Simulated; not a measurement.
# TaN: what the fields show

```
Ta N
1.0
     0.00000   -4.37489    0.00000
     0.00000    0.00000   -4.37489
     4.37489    0.00000    0.00000
Ta N
4 4
Direct
  0.26186 0.00000 0.73608
  0.76186 0.50000 0.73608
  0.73814 0.00000 0.26392
  0.23814 0.50000 0.26392
  0.23697 0.00000 0.22017
  0.73697 0.50000 0.22017
  0.76303 0.00000 0.77983
  0.26303 0.50000 0.77983
```

Space group C2/m; a point of a scan over the structure, not its minimum; not relaxed (largest force 1.2 eV/Å); PAW files of the earlier set (soft_1).

The calculation used DFT PBEsol, scalar-relativistic, plane waves, PAW.

In a PAW calculation such maps are meaningful between the atoms, not at the nuclei.

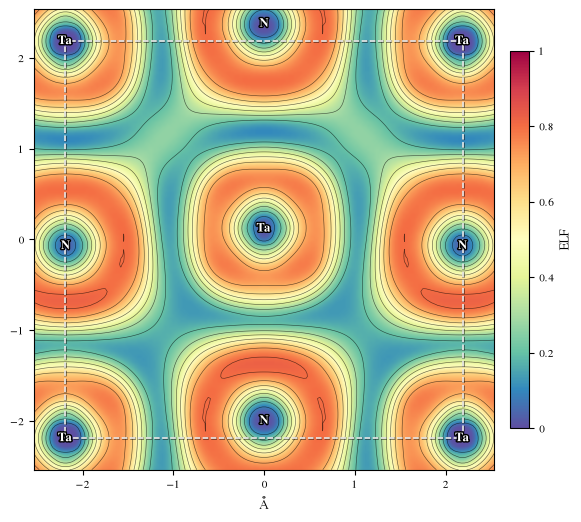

Figure 1. ELF on the (100) plane of the conventional cell.

Read the bonding off the picture.

Answer. The plane passes through Ta and N nuclei. Ta–N (2.12 Å): the ELF peaks at about 0.80 in the valence shell of N, 0.6 Å from its nucleus, and is about 0.20 at the midpoint: no shared electron pair shows on this line. Ta–N (2.20 Å): the ELF peaks at about 0.80 in the valence shell of N, 0.7 Å from its nucleus, and is about 0.15 at the midpoint: no localised pair shows between them. Ta–N (2.26 Å): the ELF peaks at about 0.80 in the valence shell of N, 0.6 Å from its nucleus, and is about 0.10 at the midpoint: no shared electron pair shows on this line. Ta–Ta (3.01 Å): the ELF is about 0.25 at the midpoint; no shared electron pair shows on this line. Ta–Ta (3.18 Å): the ELF is about 0.15 at the midpoint: no shared electron pair shows on this line. The features right at Ta lie inside the PAW spheres, where the map follows smoothed inner orbitals and isn't to be read closely.

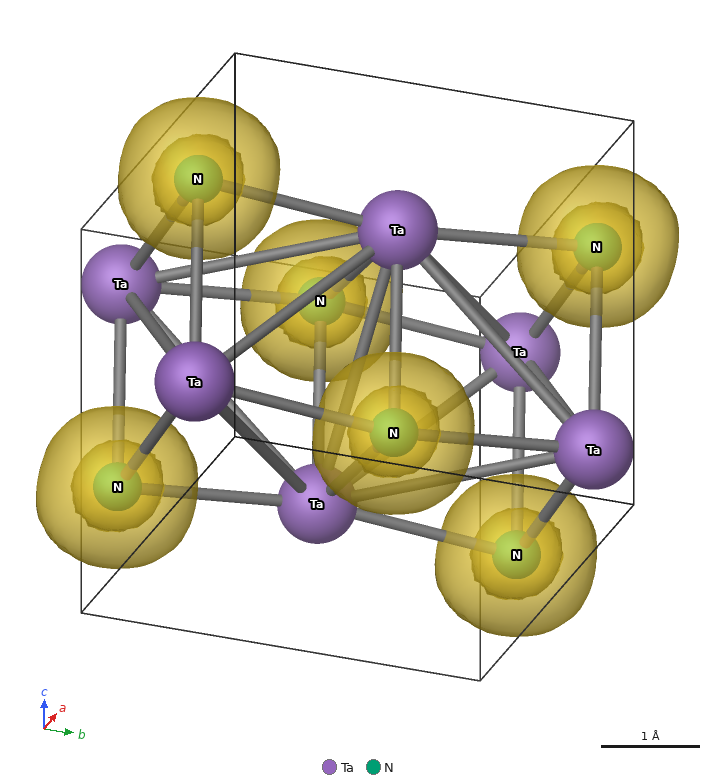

Figure 2. Isosurface of the ELF at 0.7 (yellow), seen at an oblique angle. Only the valence region is drawn (cores and ρ < 0.01 e/Å³ removed). Sticks mark near contacts.

What do the ELF domains correspond to?

Answer. The surface consists of four regions wrapped around N (the valence shell of each), counted in one cell of 8 atoms. Regions shared between cells count once. Profiles from the grid: Ta–Ta (2.93 Å): the ELF is about 0.30 at the midpoint.

Does the calculation make it a metal, or give it a gap?

Answer. It has no gap at the Fermi level in this calculation; for some compounds with open d or f shells that is a failure of the functional, or of the magnetic order tried, and not a property.

The PBEsol single point behind this (4 atoms in its input) took 43 s (wall time) on 2 threads of Intel Xeon at 2.5 GHz (Skylake/Cascade Lake), with a peak memory of 0.73 GiB. Command: `dft run input.yaml --threads 2 --pin off --max-ram 4096MiB --backend cpu --events-out ev --progress --plain --runs-dir out`. The host was shared with other jobs. The program was a development build.
